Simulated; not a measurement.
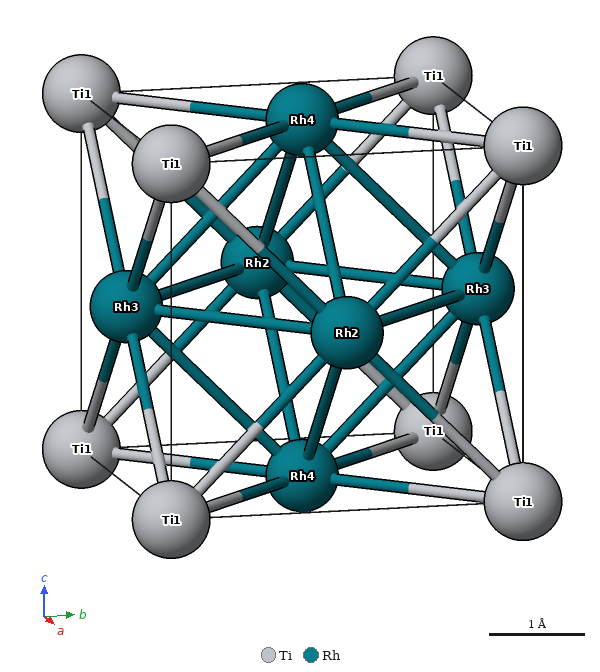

This is a symmetric starting cell of TiRh3. A ball-and-stick model of the cell of the calculation, seen slightly off an axis.

These are results of DFT PBEsol, scalar-relativistic, plane waves, PAW, not measurements. Set-up: plane-wave cutoff 420 eV; k-point mesh 9 × 9 × 9; occupations gaussian; smearing width 0.1 eV; no spin polarisation.

Now this is done to it. The cell is strained by −2.4 % along [1 1 1] and +0.6 % across it (volume −1.1 %), the atoms keeping their fractional coordinates. No relaxation follows. The starting cell wasn't computed here and needn't be at equilibrium, so the pressure needn't be due to the change alone.

### Predict the response.

Among the bonded contacts that change: Rh–Ti 2.703 → 2.666 to 2.720 Å, Rh–Rh 2.703 → 2.666 to 2.720 Å. The space group (tolerance 0.01 Å) goes from Pm-3m (No. 221) to R-3m (No. 166). The pressure is −1.3 GPa (not all of it need come from the change, since the unchanged cell can be under pressure at this level too). The principal stresses (compression positive) are 6.0 GPa along [1 1 1] and −5.0 GPa across it. All forces vanish by symmetry.

The changed structure in the same view:

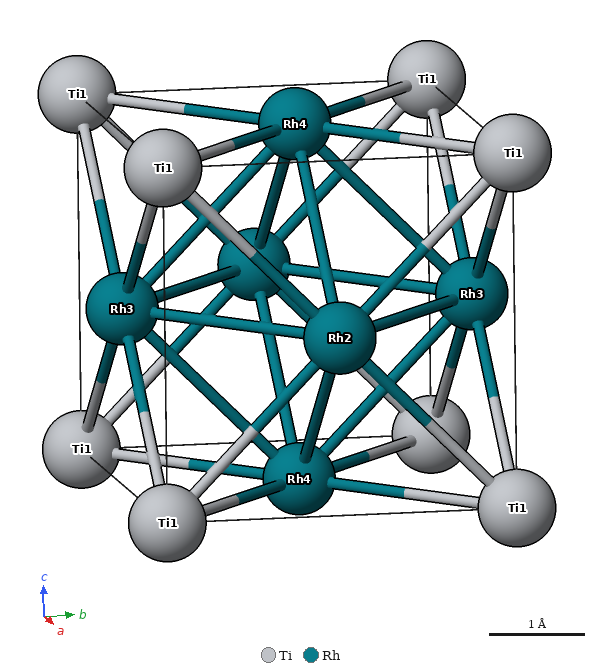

Timing: the PBEsol single point behind this (4 atoms in its input) took 16 s on one thread (processor not recorded). Launch command: `dft run input.yaml --threads 1 --pin off --max-ram 1331MiB --backend cpu --events-out ev --progress --plain --runs-dir out`. The program was a development build.
